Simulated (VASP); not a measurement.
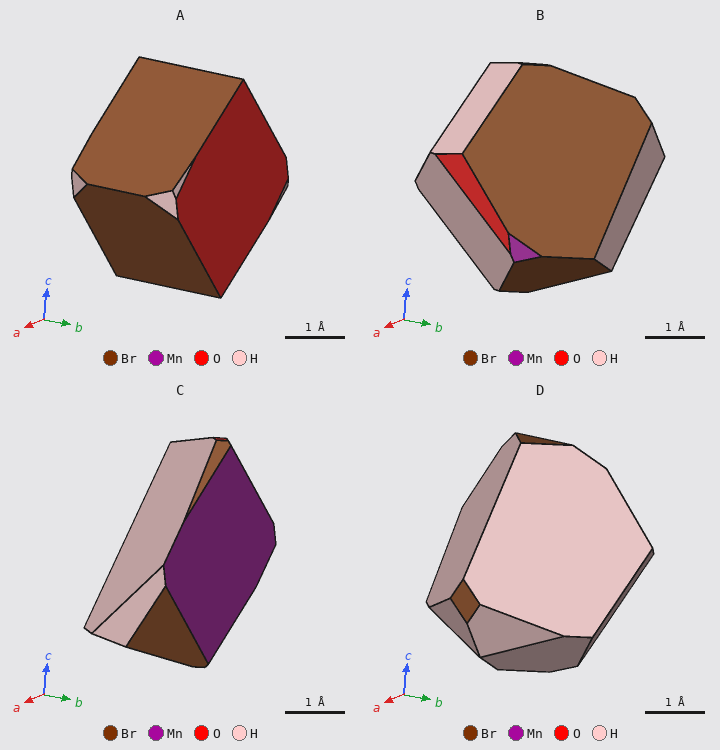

Computed Voronoi cells of the 4 sites of this structure, drawn to one scale and in one orientation; each face has the colour of the neighbour behind it.

MnH4Br2O2, space group C2/m (No. 12), a = 8.045 Å, b = 8.921 Å, c = 3.964 Å, α = 90.00°, β = 100.41°, γ = 90.00°

```tsv
site	Wyckoff	x	y	z
Br	4i	0.2414	0.0000	0.5766
Mn	2a	0.0000	0.0000	0.0000
O	4g	0.5000	0.2580	0.0000
H	8j	0.5822	0.8077	0.1443
```

Source: a cell listed in the Materials Project, as set up for an electronic-structure calculation.

Q: Which cell belongs to which site?

A: A is Mn (6 faces above 1 % of the solid angle, 16.3 Å³, facing Br 56 %, O 42 %); B is H (12 faces above 1 % of the solid angle, 15.7 Å³, facing O 36 %, H 32 %, Br 31 %); C is O (9 faces above 1 % of the solid angle, 9.3 Å³, mostly facing H); D is Br (12 faces above 1 % of the solid angle, 21.0 Å³, mostly facing H).

Cost: the PBE single point behind this (9 atoms in its input) took 7.2 min on one MPI rank of Intel Xeon Platinum 8488C (Sapphire Rapids). Launch command: `mpirun -np 1 vasp_std > vasp.out`. The host was shared with other jobs, which can slow a run.
